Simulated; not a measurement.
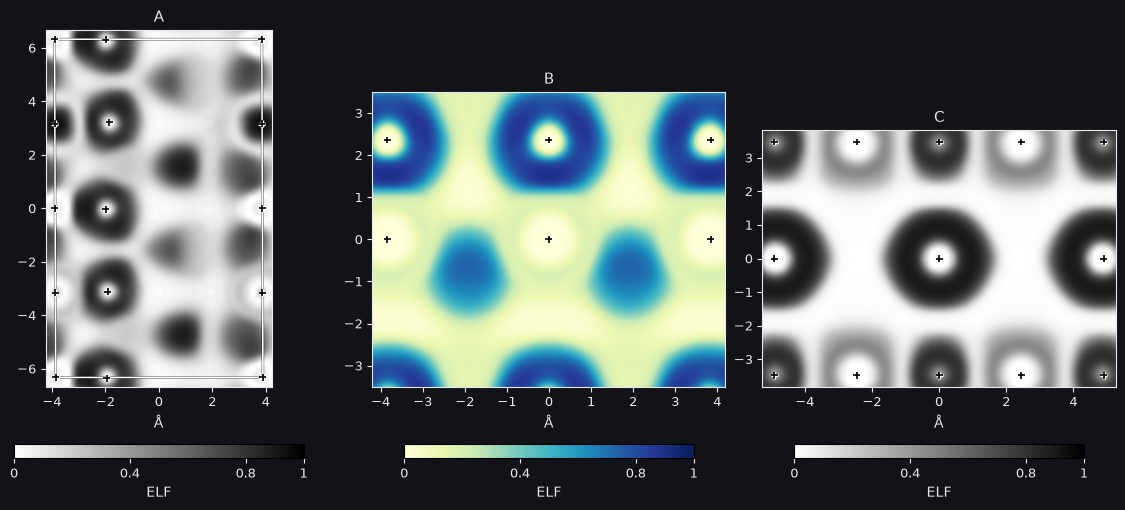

The electron localisation function of 3 systems, each on a plane through atoms (crosses mark nuclei in the plane).

All numbers below come from an electronic-structure code, DFT PBE, scalar-relativistic, plane waves, PAW.

System 1: Al8CrGa7N16 (cell charge −1, with a compensating background) (cell with a defect), the (011) plane of the calculation cell. Spin-polarised.

```
Al Cr Ga N
1.0
    -6.33655    0.00000   -4.46314
     6.33655    0.00000   -4.46314
     0.00000   -6.33655    4.46314
Al Cr Ga N
8 1 7 16
Direct
  0.00046 0.75116 0.25063
  0.24983 0.00053 0.74937
  0.25017 0.49954 0.25070
  0.75116 0.00046 0.25063
  0.00053 0.24983 0.74937
  0.49947 0.74884 0.74930
  0.49954 0.25017 0.25070
  0.74884 0.49947 0.74930
  0.75000 0.75000 0.50000
  0.99764 0.99764 0.99547
  0.99784 0.50236 0.50000
  0.50236 0.99784 0.50000
  0.75000 0.25000 0.00000
  0.25000 0.75000 0.00000
  0.25000 0.25000 0.50000
  0.50216 0.50216 0.00453
  0.01608 0.75928 0.50000
  0.25580 0.00455 0.99937
  0.25388 0.50454 0.50000
  0.75928 0.01608 0.50000
  0.00455 0.25580 0.99937
  0.50518 0.75643 0.00063
  0.50454 0.25388 0.50000
  0.75643 0.50518 0.00063
  0.99546 0.99546 0.24934
  0.24612 0.24612 0.75066
  0.24420 0.74357 0.24875
  0.74357 0.24420 0.24875
  0.99482 0.49545 0.75125
  0.49545 0.99482 0.75125
  0.48392 0.48392 0.24320
  0.74072 0.74072 0.75680
```

System 2: ZnS, the (010) plane of the conventional cell. Space group P6₃mc; a structure from a database of computed crystals, not necessarily the ambient phase.

```
CELL_PARAMETERS angstrom
3.84407 0.00000 0.00000
-1.92203 3.32906 0.00000
0.00000 0.00000 6.30464
ATOMIC_POSITIONS crystal
Zn 0.33333 0.66667 0.00027
Zn 0.66667 0.33333 0.50027
S 0.33333 0.66667 0.37473
S 0.66667 0.33333 0.87473
```

System 3: CsPbF3, the (101̄) plane of the conventional cell. Space group Pm-3m.

> Match each panel to its system.

Panel A is system 1, Al8CrGa7N16: the plane holds Al, Cr, Ga and N. Ga–N (1.96 Å): the ELF peaks at about 0.85 in the valence shell of N, 0.7 Å from its nucleus, and is about 0.45 at the midpoint. Panel B is system 2, ZnS: the plane holds Zn and S. Zn–S (2.36 Å): the ELF peaks at about 0.90 in the valence shell of S, 0.9 Å from its nucleus, and is about 0.55 at the midpoint. Panel C is system 3, CsPbF3: the plane holds Cs, Pb and F. Pb–F (2.45 Å): the ELF is about 0.15 at the midpoint; no localised pair shows between them.

Wall time of the runs: PBE cell relaxation (2 runs, 4 to 5 atoms), 10 to 35 s each on one thread; PBE relaxation (32 atoms), 2.3 min on 4 threads. They ran on Arm Neoverse V1 or Arm Neoverse V2. Launch command of the longest: `dft run input.yaml --threads 4 --pin off --max-ram 8192MiB --backend cpu --events-out ev --progress --plain --runs-dir out`. Each time covers all that its run computed. The hosts were shared with other jobs. The program was a development build.
